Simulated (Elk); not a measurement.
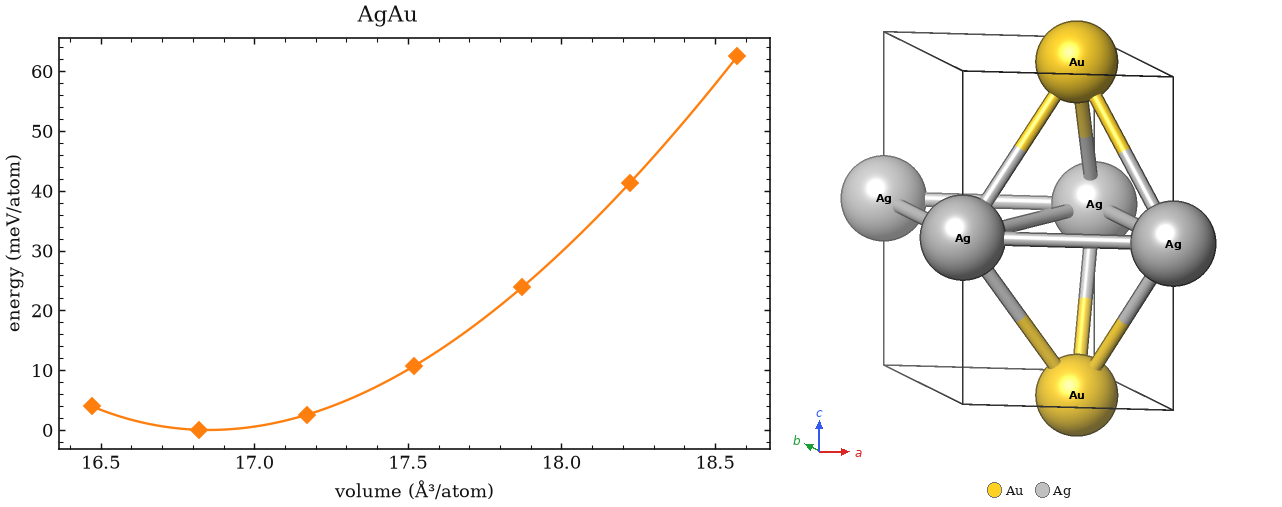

Figure. Energy against volume for AgAu, space group P-6m2 (No. 187). The conventional cell is drawn beside the plot.

A third-order Birch–Murnaghan fit gives V0 = 16.85 Å³/atom, B0 = 141 GPa and B′ = 5.5. The energy is 3.98 meV/atom at volume 16.47 Å³/atom and 62.50 meV/atom at 18.57 Å³/atom; the lowest computed point is at volume 16.82 Å³/atom (0.02 meV/atom), and no other minimum shows.

Calculation (Elk 11.2.3 (patched build)): all-electron LAPW DFT, no spin polarisation; energies at scaled volumes of the given cell, shape and fractions fixed, counted from the fit's minimum, third-order Birch-Murnaghan fit. Level: PBEsol.

- k mesh: 10×10×6
- occupations: Fermi–Dirac
- smearing width: 0.05 eV
- potentials: APW+lo converged
- program settings: rgkmax 10

The given structure:
```xyz
2
Lattice="2.9352 0.0000 0.0000 -1.4676 2.5419 0.0000 0.0000 0.0000 4.6969" Properties=species:S:1:pos:R:3 pbc="T T T"
Au    1.4676    0.8473    0.0000
Ag    0.0000    0.0000    2.3485
```

Caveats: spin-orbit coupling left out, heavy elements; the atomic fractions, and in a volume scan the shape, are frozen while scaling, which makes layered, chain and framework solids too stiff.

Run time: the PBEsol single point behind this (2 atoms in its input) took 30 min of wall time on 2 threads of Arm Neoverse V2. Command: `OMP_NUM_THREADS=2 elk`. The host was shared with other jobs, which can slow a run.
